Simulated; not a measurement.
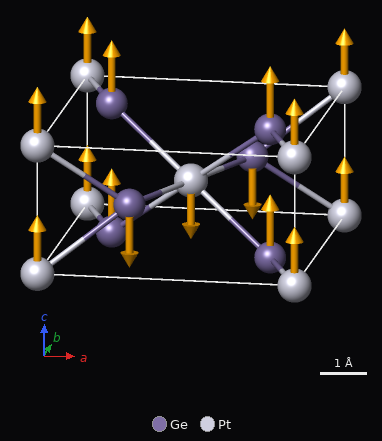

One vibrational mode of a crystal of Ge2Pt at the zone centre. Displacements are drawn as orange arrows; their common scale and sign are arbitrary. A ball-and-stick model of the cell of the calculation, seen slightly off an axis.

The calculation used DFT PBEsol, scalar-relativistic, plane waves, PAW.

Input file:
```yaml
crystal:
  lattice:
    - [5.7648349366, 0.0, 0.0]
    - [0.0, 6.2150325245, 0.0]
    - [0.0, 0.0, 2.9249111129]
  atoms:
    - { symbol: Ge, position: [0.1669994613, 0.6285714069, 0.0] }
    - { symbol: Ge, position: [0.8330005387, 0.3714285931, 0.0] }
    - { symbol: Ge, position: [0.3330005387, 0.1285714069, 0.5] }
    - { symbol: Ge, position: [0.6669994613, 0.8714285931, 0.5] }
    - { symbol: Pt, position: [0.0, 0.0, 0.0] }
    - { symbol: Pt, position: [0.5, 0.5, 0.5] }
basis:
  ecutwfc: 420
kpoints:
  mp_grid: { grid: [6, 6, 12] }
hamiltonian:
  xc: pbesol
scf:
  occupations: { method: fermi_dirac, width: 0.15 }
output:
  eigenvalues: true
phonons:
  method: dfpt
  eigenvectors: true
```

Run as
```bash
dft run input.yaml --threads 2 --pin off --max-ram 7168MiB --backend cpu --events-out ev --progress --plain --runs-dir out
```

The frequencies depend somewhat on the k-mesh and the smearing.

### Describe the mode and give its frequency.

This is the A_u mode at 121 cm⁻¹, optical level 5 of 14, counted from below (close levels taken together), silent by symmetry (neither infrared- nor Raman-active). All motion is along c; atoms of one kind move against one another, with no net shift of any sublattice; the kinetic energy is shared as Pt 52 %, Ge 48 %.

The PBEsol phonon run behind this needed 6.5 min (wall time) on 2 threads of Arm Neoverse V1, with a peak memory of 2.5 GiB. The host was shared, so the time is rough. The program was a development build.
